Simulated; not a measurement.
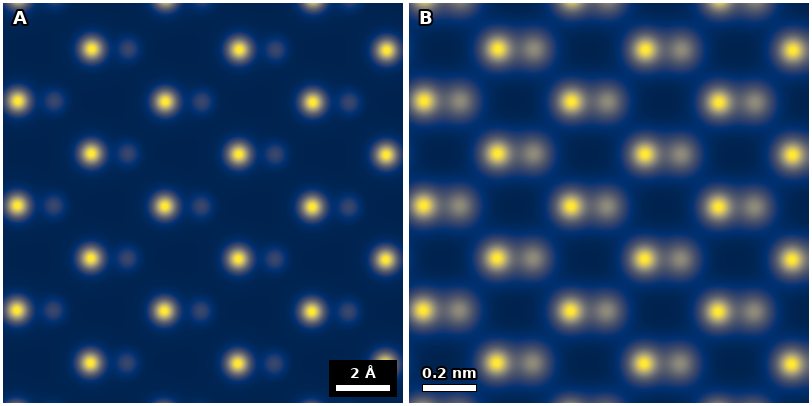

Two simulated images of the same area of InGaP2 (P-4m2, No. 115) along [111], with a probe of 0.69 Å. One is incoherent Z contrast (Z^1.6 per atom), the other the projected potential of neutral atoms blurred by the probe (iDPC-like, thin sample). Brightness is counted from the darkest point of the image. Structure: coordinates from a relaxation with DFT PBEsol, scalar-relativistic, plane waves, PAW.

### Which panel is which, and how can one tell?

A is the Z-contrast image and B the potential image. The columns of 2 P per repeat reach about 20 % of the brightest peak (1 In + 1 Ga) in A but about 56 % in B, mainly since the potential grows much more slowly with atomic number.

Time and hardware: the PBEsol cell relaxation behind this (8 atoms in its input) took 3.1 min of wall time on one thread of Arm Neoverse V1, with a peak memory of 0.54 GiB. The host was shared, so the time is rough. The program was a development build.
